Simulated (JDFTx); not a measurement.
# Run report: ZrS, single-point calculation (part 2 of 2)

The same run, continued: ZrS (2 atoms in the cell); Kohn-Sham DFT of a periodic cell, PBE0, PseudoDojo-SR-PBE-0.5-standard, no spin polarisation (JDFTx 1.7.0 (patched build)); cutoff 897.98 eV, 2×2×2 k-mesh, fermi-dirac of 0.05 eV. The structure derives from an entry of the Crystallography Open Database. The settings are looser than a standard set-up, so the numbers are not reference values.

Geometry of the input (Å; fractional positions):
```
0.0000  2.6250  2.6250
2.6250  0.0000  2.6250
2.6250  2.6250  0.0000
Zr 0.0000  0.0000  0.0000
S  0.5000  0.5000  0.5000
```

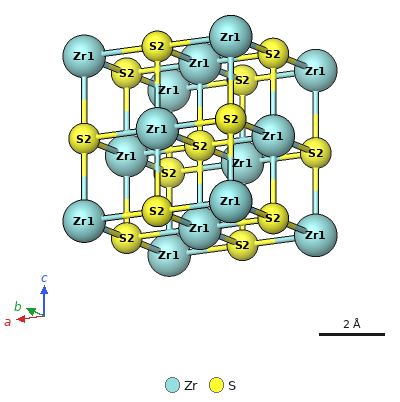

Figure 1. The structure (ball-and-stick view of the cell 4 times as large as that of the calculation, set on its symmetry axes, seen at an oblique angle; atoms are numbered from 1 in the order of the input). An atom can appear more than once, as a periodic image.

## Output, continued
```
	FillingsUpdate:  mu: +0.538854290  nElectrons: 18.000000
SCF: Cycle:  0   F: -57.659343981997509   dF: +5.910e-04   |Residual|: 2.394e-03   |deigs|: 8.434e-05
	FillingsUpdate:  mu: +0.539791902  nElectrons: 18.000000
SCF: Cycle:  1   F: -57.659461692179661   dF: -1.177e-04   |Residual|: 2.055e-03   |deigs|: 1.231e-03
	FillingsUpdate:  mu: +0.539615793  nElectrons: 18.000000
SCF: Cycle:  2   F: -57.659445033461807   dF: +1.666e-05   |Residual|: 1.295e-03   |deigs|: 2.044e-04
	FillingsUpdate:  mu: +0.539443365  nElectrons: 18.000000
SCF: Cycle:  3   F: -57.659426954696428   dF: +1.808e-05   |Residual|: 6.148e-04   |deigs|: 2.361e-04
	FillingsUpdate:  mu: +0.539384217  nElectrons: 18.000000
SCF: Cycle:  4   F: -57.659421945355803   dF: +5.009e-06   |Residual|: 4.151e-04   |deigs|: 6.257e-05
	FillingsUpdate:  mu: +0.539404445  nElectrons: 18.000000
SCF: Cycle:  5   F: -57.659422785224471   dF: -8.399e-07   |Residual|: 4.284e-04   |deigs|: 2.329e-05
	FillingsUpdate:  mu: +0.539378145  nElectrons: 18.000000
SCF: Cycle:  6   F: -57.659422306881794   dF: +4.783e-07   |Residual|: 3.734e-04   |deigs|: 2.921e-05
	FillingsUpdate:  mu: +0.539272992  nElectrons: 18.000000
SCF: Cycle:  7   F: -57.659413377381277   dF: +8.930e-06   |Residual|: 1.792e-04   |deigs|: 1.309e-04
	FillingsUpdate:  mu: +0.539293136  nElectrons: 18.000000
SCF: Cycle:  8   F: -57.659414006224210   dF: -6.288e-07   |Residual|: 2.945e-05   |deigs|: 2.137e-05
	FillingsUpdate:  mu: +0.539296364  nElectrons: 18.000000
SCF: Cycle:  9   F: -57.659415317510401   dF: -1.311e-06   |Residual|: 1.550e-05   |deigs|: 4.206e-06
	FillingsUpdate:  mu: +0.539297757  nElectrons: 18.000000
SCF: Cycle: 10   F: -57.659415190550483   dF: +1.270e-07   |Residual|: 6.037e-06   |deigs|: 2.338e-06
	FillingsUpdate:  mu: +0.539298081  nElectrons: 18.000000
SCF: Cycle: 11   F: -57.659414921992443   dF: +2.686e-07   |Residual|: 3.277e-06   |deigs|: 1.339e-06
	FillingsUpdate:  mu: +0.539298446  nElectrons: 18.000000
SCF: Cycle: 12   F: -57.659414914529762   dF: +7.463e-09   |Residual|: 1.922e-06   |deigs|: 5.112e-07
	FillingsUpdate:  mu: +0.539298958  nElectrons: 18.000000
SCF: Cycle: 13   F: -57.659414904093026   dF: +1.044e-08   |Residual|: 1.686e-06   |deigs|: 6.933e-07
	FillingsUpdate:  mu: +0.539299060  nElectrons: 18.000000
SCF: Cycle: 14   F: -57.659414890200068   dF: +1.389e-08   |Residual|: 1.293e-06   |deigs|: 1.346e-07
	FillingsUpdate:  mu: +0.539299317  nElectrons: 18.000000
SCF: Cycle: 15   F: -57.659414888522605   dF: +1.677e-09   |Residual|: 6.867e-07   |deigs|: 3.479e-07
	FillingsUpdate:  mu: +0.539299428  nElectrons: 18.000000
SCF: Cycle: 16   F: -57.659414929608275   dF: -4.109e-08   |Residual|: 8.539e-07   |deigs|: 1.309e-07
	FillingsUpdate:  mu: +0.539299420  nElectrons: 18.000000
SCF: Cycle: 17   F: -57.659414926866056   dF: +2.742e-09   |Residual|: 8.317e-07   |deigs|: 1.133e-08
	FillingsUpdate:  mu: +0.539299281  nElectrons: 18.000000
SCF: Cycle: 18   F: -57.659414920033441   dF: +6.833e-09   |Residual|: 7.382e-07   |deigs|: 1.813e-07
	FillingsUpdate:  mu: +0.539299152  nElectrons: 18.000000
SCF: Cycle: 19   F: -57.659414918692029   dF: +1.341e-09   |Residual|: 8.397e-07   |deigs|: 1.596e-07
	FillingsUpdate:  mu: +0.539299076  nElectrons: 18.000000
SCF: Cycle: 20   F: -57.659414898422426   dF: +2.027e-08   |Residual|: 1.128e-06   |deigs|: 1.051e-07
	FillingsUpdate:  mu: +0.539299261  nElectrons: 18.000000
SCF: Cycle: 21   F: -57.659414898228732   dF: +1.937e-10   |Residual|: 8.595e-07   |deigs|: 2.519e-07
	FillingsUpdate:  mu: +0.539299200  nElectrons: 18.000000
SCF: Cycle: 22   F: -57.659414904310879   dF: -6.082e-09   |Residual|: 9.834e-07   |deigs|: 8.745e-08
	FillingsUpdate:  mu: +0.539299182  nElectrons: 18.000000
SCF: Cycle: 23   F: -57.659414903447427   dF: +8.635e-10   |Residual|: 1.003e-06   |deigs|: 2.429e-08
	FillingsUpdate:  mu: +0.539299135  nElectrons: 18.000000
SCF: Cycle: 24   F: -57.659414902993120   dF: +4.543e-10   |Residual|: 1.120e-06   |deigs|: 6.370e-08
	FillingsUpdate:  mu: +0.539299107  nElectrons: 18.000000
SCF: Cycle: 25   F: -57.659414903457183   dF: -4.641e-10   |Residual|: 1.363e-06   |deigs|: 5.579e-08
	FillingsUpdate:  mu: +0.539299262  nElectrons: 18.000000
SCF: Cycle: 26   F: -57.659414892633500   dF: +1.082e-08   |Residual|: 5.484e-07   |deigs|: 2.543e-07
	FillingsUpdate:  mu: +0.539299387  nElectrons: 18.000000
SCF: Cycle: 27   F: -57.659414891597507   dF: +1.036e-09   |Residual|: 2.409e-07   |deigs|: 1.717e-07
	FillingsUpdate:  mu: +0.539299419  nElectrons: 18.000000
SCF: Cycle: 28   F: -57.659414895033464   dF: -3.436e-09   |Residual|: 1.618e-07   |deigs|: 4.829e-08
	FillingsUpdate:  mu: +0.539299421  nElectrons: 18.000000
SCF: Cycle: 29   F: -57.659414895402470   dF: -3.690e-10   |Residual|: 1.751e-07   |deigs|: 4.540e-09
SCF: Converged (|Delta E|<1.000000e-07 for 2 iters).

	FillingsUpdate:  mu: +0.539299421  nElectrons: 18.000000
VxxLoop: Iter:  2   F: -57.659414895402470   dF: +5.200e-04
Constructing ACE exchange operator ... done.

	FillingsUpdate:  mu: +0.539292490  nElectrons: 18.000000
SCF: Cycle:  0   F: -57.659539778416601   dF: -1.249e-04   |Residual|: 8.847e-05   |deigs|: 1.637e-05
	FillingsUpdate:  mu: +0.539292558  nElectrons: 18.000000
SCF: Cycle:  1   F: -57.659539762474367   dF: +1.594e-08   |Residual|: 8.871e-05   |deigs|: 8.975e-08
	FillingsUpdate:  mu: +0.539292453  nElectrons: 18.000000
[... 5 further cycles ...]
SCF: Cycle:  7   F: -57.659539154742390   dF: +2.728e-09   |Residual|: 1.016e-04   |deigs|: 5.026e-09
	FillingsUpdate:  mu: +0.539292472  nElectrons: 18.000000
SCF: Cycle:  8   F: -57.659539132553093   dF: +2.219e-08   |Residual|: 1.019e-04   |deigs|: 4.662e-09
SCF: Converged (|deigs|<1.000000e-08 for 2 iters).

	FillingsUpdate:  mu: +0.539292472  nElectrons: 18.000000
VxxLoop: Iter:  3   F: -57.659539132553093   dF: -1.242e-04
Constructing ACE exchange operator ... done.

	FillingsUpdate:  mu: +0.539312012  nElectrons: 18.000000
SCF: Cycle:  0   F: -57.659548990835283   dF: -9.858e-06   |Residual|: 2.369e-05   |deigs|: 1.152e-06
	FillingsUpdate:  mu: +0.539307876  nElectrons: 18.000000
SCF: Cycle:  1   F: -57.659548604031862   dF: +3.868e-07   |Residual|: 2.020e-05   |deigs|: 7.565e-06
	FillingsUpdate:  mu: +0.539307629  nElectrons: 18.000000
[... 12 further cycles ...]
SCF: Cycle: 14   F: -57.659550382963282   dF: -1.659e-08   |Residual|: 2.882e-06   |deigs|: 6.366e-07
	FillingsUpdate:  mu: +0.539308177  nElectrons: 18.000000
SCF: Cycle: 15   F: -57.659550398943068   dF: -1.598e-08   |Residual|: 1.698e-06   |deigs|: 2.994e-07
SCF: Converged (|Delta E|<1.000000e-07 for 2 iters).

	FillingsUpdate:  mu: +0.539308177  nElectrons: 18.000000
VxxLoop: Iter:  4   F: -57.659550398943068   dF: -1.127e-05
Constructing ACE exchange operator ... done.

	FillingsUpdate:  mu: +0.539308185  nElectrons: 18.000000
SCF: Cycle:  0   F: -57.659547856227370   dF: +2.543e-06   |Residual|: 1.703e-06   |deigs|: 3.663e-07
	FillingsUpdate:  mu: +0.539307965  nElectrons: 18.000000
SCF: Cycle:  1   F: -57.659547835107261   dF: +2.112e-08   |Residual|: 1.346e-06   |deigs|: 4.033e-07
	FillingsUpdate:  mu: +0.539308114  nElectrons: 18.000000
[... 6 further cycles ...]
SCF: Cycle:  8   F: -57.659547953433936   dF: -3.240e-08   |Residual|: 4.789e-07   |deigs|: 7.255e-08
	FillingsUpdate:  mu: +0.539308112  nElectrons: 18.000000
SCF: Cycle:  9   F: -57.659547955793578   dF: -2.360e-09   |Residual|: 5.313e-07   |deigs|: 3.285e-08
SCF: Converged (|Delta E|<1.000000e-07 for 2 iters).

	FillingsUpdate:  mu: +0.539308112  nElectrons: 18.000000
VxxLoop: Iter:  5   F: -57.659547955793578   dF: +2.443e-06
Constructing ACE exchange operator ... done.

	FillingsUpdate:  mu: +0.539307896  nElectrons: 18.000000
SCF: Cycle:  0   F: -57.659547776017320   dF: +1.798e-07   |Residual|: 1.339e-07   |deigs|: 2.656e-08
	FillingsUpdate:  mu: +0.539307854  nElectrons: 18.000000
SCF: Cycle:  1   F: -57.659547772267842   dF: +3.749e-09   |Residual|: 2.693e-07   |deigs|: 7.192e-08
	FillingsUpdate:  mu: +0.539307911  nElectrons: 18.000000
SCF: Cycle:  2   F: -57.659547774313673   dF: -2.046e-09   |Residual|: 4.559e-08   |deigs|: 7.662e-08
	FillingsUpdate:  mu: +0.539307921  nElectrons: 18.000000
SCF: Cycle:  3   F: -57.659547774313786   dF: -1.137e-13   |Residual|: 2.358e-08   |deigs|: 1.275e-08
SCF: Converged (|Delta E|<1.000000e-07 for 2 iters).

	FillingsUpdate:  mu: +0.539307921  nElectrons: 18.000000
VxxLoop: Iter:  6   F: -57.659547774313786   dF: +1.815e-07
Constructing ACE exchange operator ... done.

	FillingsUpdate:  mu: +0.539307927  nElectrons: 18.000000
SCF: Cycle:  0   F: -57.659547774047653   dF: +2.661e-10   |Residual|: 1.658e-09   |deigs|: 1.499e-09
	FillingsUpdate:  mu: +0.539307927  nElectrons: 18.000000
SCF: Cycle:  1   F: -57.659547768216953   dF: +5.831e-09   |Residual|: 9.626e-08   |deigs|: 5.892e-10
SCF: Converged (|Residual|<1.000000e-07 for 2 iters).

	FillingsUpdate:  mu: +0.539307927  nElectrons: 18.000000
VxxLoop: Iter:  7   F: -57.659547768216953   dF: +6.097e-09
Setting wave functions to eigenvectors of Hamiltonian
Converging empty states (this may take a while): |deigs|: 9.051e-10
Computing exact exchange ... done.

# Stress tensor in Cartesian coordinates [Eh/a0^3]:
[  0.000141043            0            0  ]
[            0  0.000141043            0  ]
[            0            0  0.000141043  ]

# Ionic positions in lattice coordinates:
ion Zr   0.000000000000000   0.000000000000000   0.000000000000000 1
ion S   0.500000000000000   0.500000000000000   0.500000000000000 1

# Forces in Cartesian coordinates:
force Zr   0.000000000000000  -0.000000000000000   0.000000000000000 1
force S   0.000000000000000  -0.000000000000000  -0.000000000000000 1

# Energy components:
   Eewald =      -49.5005823717525786
       EH =        7.7941697288716139
     Eloc =      -31.9284171432070814
      Enl =        6.6938092521663997
      Exc =      -12.0320034465971570
 Exc_core =        3.6151107171017318
      EXX =       -0.7516869337734030
       KE =       18.4500524311973670
-------------------------------------
     Etot =      -57.6595477659931106
       TS =        0.0000000022238423
-------------------------------------
        F =      -57.6595477682169530

IonicMinimize: Iter:   0  F: -57.659547768216953  |grad|_K:       -nan
IonicMinimize: None of the convergence criteria satisfied after 0 iterations.

#--- Lowdin population analysis ---
# oxidation-state Zr +0.529
# oxidation-state S -0.404

Dumping 'run.eigStats' ...
	eMin: -1.356694 at state 0 ( [ +0.000000 +0.000000 +0.000000 ] spin 0 )
	HOMO: +0.508993 at state 0 ( [ +0.000000 +0.000000 +0.000000 ] spin 0 )
	mu  : +0.539308
	LUMO: +0.570368 at state 2 ( [ +0.000000 +0.500000 +0.500000 ] spin 0 )
	eMax: +0.873725 at state 2 ( [ +0.000000 +0.500000 +0.500000 ] spin 0 )
	HOMO-LUMO gap: +0.061375
	Optical gap  : +0.119564 at state 0 ( [ +0.000000 +0.000000 +0.000000 ] spin 0 )
Done!
```

## Key numbers

- outcome: converged
- space group (tolerance 0.01 Å): Fm-3m (225)
- electrons treated: 18
- free energy: −1568.9962 eV
- Fermi energy: 14.675 eV
- gap on the k-point mesh: none (metallic)
- pressure: −4.15 GPa
- largest force (length of the vector): under 0.001 eV/Å

Settings chosen away from the usual ones: exact_exchange_share set to 0.1. The settings depart from the standard set-up of this series, which can bear on the numbers. Points of doubt noted for this run: coarse mesh.

Hardware used: one thread of AMD EPYC 9R45 (Zen 5). The host was shared with other jobs.
